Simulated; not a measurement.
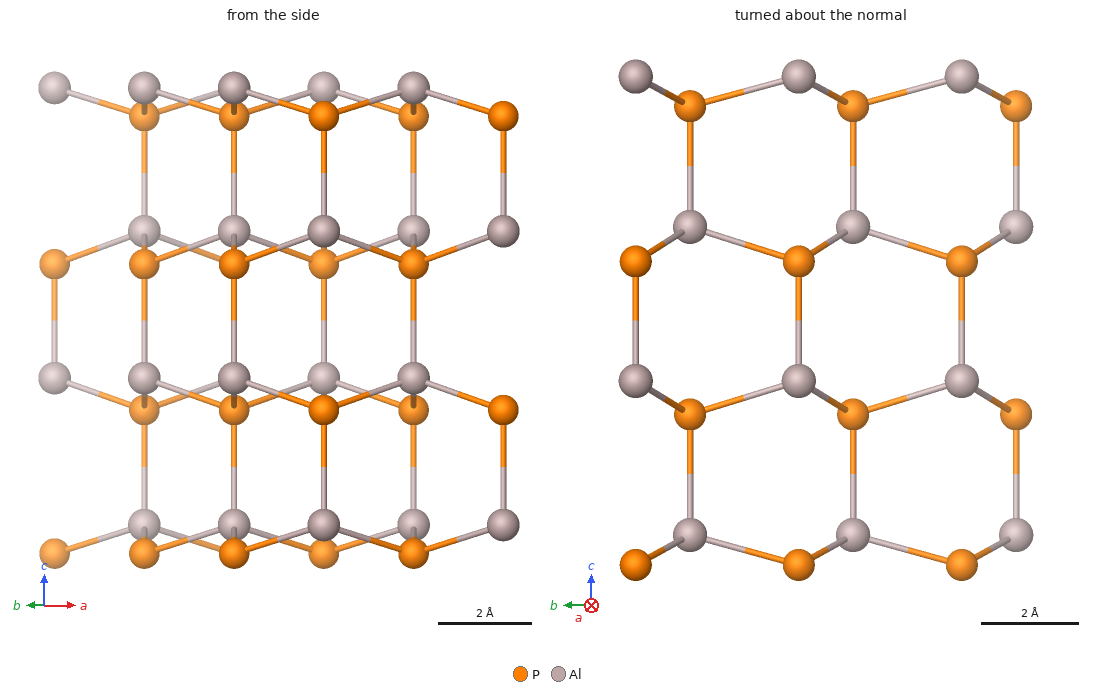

A ball-and-stick picture of a periodic slab, seen from the side and turned about the normal. The surface normal points up in side views; the vacuum is left out. 2×3 cells are drawn in the plane, with atoms at the edges repeated.

The cell holds 4 Al, 4 P. The slab was cut from bulk AlP (P6_3mc).

Q: What do the upper and lower surfaces expose?

A: The top face ends in Al, the bottom face in P. The faces differ, so the slab can carry a dipole.

Q: How far apart are the outermost atoms along the normal?

A: About 10 Å from the lowest to the highest atom.

Q: State the number of planes and their content from above.

A: Eight planes: Al / P / Al / P / Al / P / Al / P.

Q: Which crystal face is exposed?

A: (0 0 1).

Calculation details: unnamed code, DFT PBE, scalar-relativistic, plane waves, PAW; a plane-wave cutoff of 420 eV, 9×9×1 k-mesh, Gaussian smearing of 0.05 eV, no spin polarisation.

Q: Give the work function of each face.

A: 3.20 eV at the top and 6.04 eV at the bottom.

Provenance: a structure listed in the Materials Project, from which, or from its relaxed cell, a slab was cut. The atoms were relaxed in a fixed cell with the program, DFT PBE, scalar-relativistic, plane waves, PAW.

The PBE relaxation behind this (8 atoms in its input) took 1.8 min (wall time) on one thread of Intel Xeon at 2.7 GHz, with a peak memory of 0.5 GiB. The command was `dft run input.yaml --threads 1 --pin off --max-ram 2560MiB --backend cpu --events-out ev --progress --plain --runs-dir out`. The host was shared, and the program was a development build.
